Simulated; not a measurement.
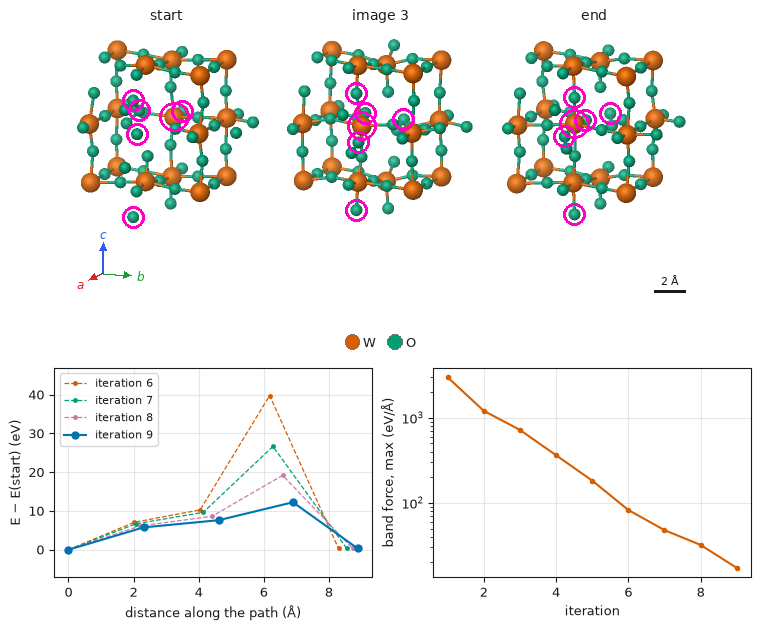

A nudged-elastic-band calculation for WO3 with a W vacancy (31 atoms in the cell). Images are numbered from 0 (start) to 4 (end). The plot follows the band through its iterations. A ball-and-stick model of the atoms within 6.2 Å of the middle of the path, seen slightly off an axis. The atoms that move most are ringed. Bonds to atoms that aren't drawn are left out.

Level of theory: DFT LDA, scalar-relativistic, plane waves, PAW. Run with plane-wave cutoff 420 eV; k-point mesh 2 × 2 × 2; Gaussian smearing 0.05 eV; 3 movable images; climbing image; force threshold 0.4 eV/Å; iteration limit 12.

Q: Judge this run.

A: The result isn't final. The run hit its time limit after 9 iterations, unconverged. The largest component of the band force went from 3000 to 17 eV/Å. The barrier read from it is provisional: over the last two iterations the highest image moved from 26.66 eV to 12.24 eV. The force threshold is loose. The first iteration put the highest image at 991.18 eV. Forward barrier 12.24 eV, backward barrier 11.93 eV, with image 3 at the top; the reaction energy is +0.31 eV.

Limits of the set-up: the periodic images lie only 7.7 Å apart, so the values are limited by the cell's size.

The run took 17 min on 4 threads of Intel(R) Xeon(R) Platinum 8259CL CPU @ 2.50GHz (Skylake/Cascade Lake) (shared host), peak memory 2.7 GiB.

PAW datasets: the set soft_1.
